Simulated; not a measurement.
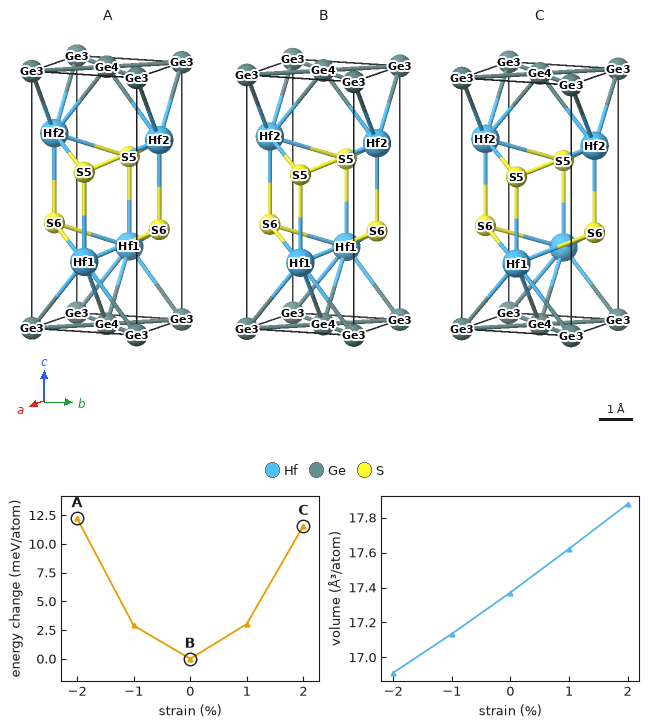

Members of a series of calculations on solid HfGeS (set up in P4/nmm), marked on the first curve. The picture is a ball-and-stick view of the cell of the calculation, seen slightly off an axis.

These are results of DFT r2SCAN, scalar-relativistic, plane waves, PAW, not measurements. (plane-wave cutoff 500 eV; k-point mesh 10 × 10 × 6; occupations gaussian; smearing width 0.1 eV; no spin polarisation)

Question: Describe the series.

Answer: Biaxial strain in the a–b plane, c and atoms relaxed. A (strain −2.0 %): energy change 12.2 meV/atom, volume 16.91 Å³ per atom. B (strain 0.0 %): energy change 0.0 meV/atom, volume 17.37 Å³ per atom. C (strain 2.0 %): energy change 11.6 meV/atom, volume 17.88 Å³ per atom. The rest compares A with C. Cell: a = b 3.545 → 3.690 Å (+4.1 %), c 8.072 → 7.877 Å (−2.4 %). Volume +5.7 %. Among the bonded contacts that change: Ge–Ge 2.507 → 2.609 Å, Hf–S 2.812 → 2.723 Å, Hf–S 2.655 → 2.738 Å.

Wall times with 6 atoms in the input, where recorded: r2SCAN single point, 74 s; r2SCAN cell relaxation (4 runs), 5.1 to 6.3 min each. They ran on one thread of Arm Neoverse V1. Each time covers all that its run computed. The hosts were shared, so the times are rough. The program was a development build.
